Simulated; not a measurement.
System: WSi$_{2}$, space group I4/mmm (No. 139), 3 atoms in the primitive cell.

Space group I4/mmm (No. 139). a = 3.214 Å, b = 3.214 Å, c = 7.830 Å, α = 90.00°, β = 90.00°, γ = 90.00°
| atom | site | symmetry | x | y | z |
| --- | --- | --- | --- | --- | --- |
| W | 2a | 4/mmm | 0.0000 | 0.0000 | 0.0000 |
| Si | 4e | 4mm | 0.5000 | 0.5000 | 0.1653 |

Computed with an electronic-structure code: r2SCAN, built-in PAW, no spin polarisation, no spin-orbit coupling, 12×12×12 k mesh, 500 eV cutoff, Fermi-Dirac smearing of 0.05 eV.

Predict the main features of the band structure. The path is Γ–X–Y–Σ–Γ–Z–Σ1–N–P–Y1–Z|X–P.

A metal: 2 bands cross the Fermi level along this path. Bands cross the Fermi level on Γ–X, Σ–Γ, Γ–Z, Z–Σ1 and Y1–Z, and not on X–Y, Y–Σ, Σ1–N, N–P, P–Y1 and X–P. At Γ the nearest levels lie 3.04 eV below and 0.60 eV above the Fermi level.

Spin-orbit coupling is left out, which matters for W. The PAW data sets were made with another functional. In reduced coordinates of the cell that was run, X is (0, 0, 0.5), Y is (−0.084, 0.084, 0.5), Σ is (−0.292, 0.292, 0.292), Z is (0.5, 0.5, −0.5), Σ1 is (0.292, 0.708, −0.292), N is (0, 0.5, 0), P is (0.25, 0.25, 0.25) and Y1 is (0.5, 0.5, −0.084).

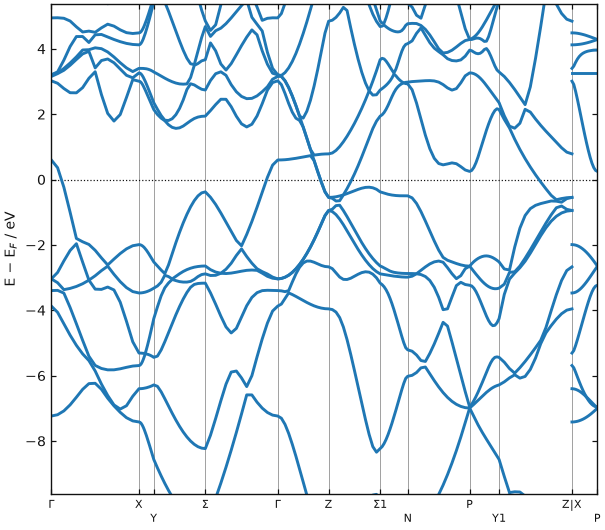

Band structure. Energies are counted from the Fermi level.

Time and hardware: the r2SCAN band structure behind this (3 atoms in its input) took 14 s (wall time) on 2 threads of Arm Neoverse V2, with a peak memory of 0.62 GiB. Launch command: `dft run input.yaml --threads 2 --pin off --max-ram 5632MiB --backend cpu --events-out ev --progress --plain --runs-dir out`. The host was shared, and the program was a development build.
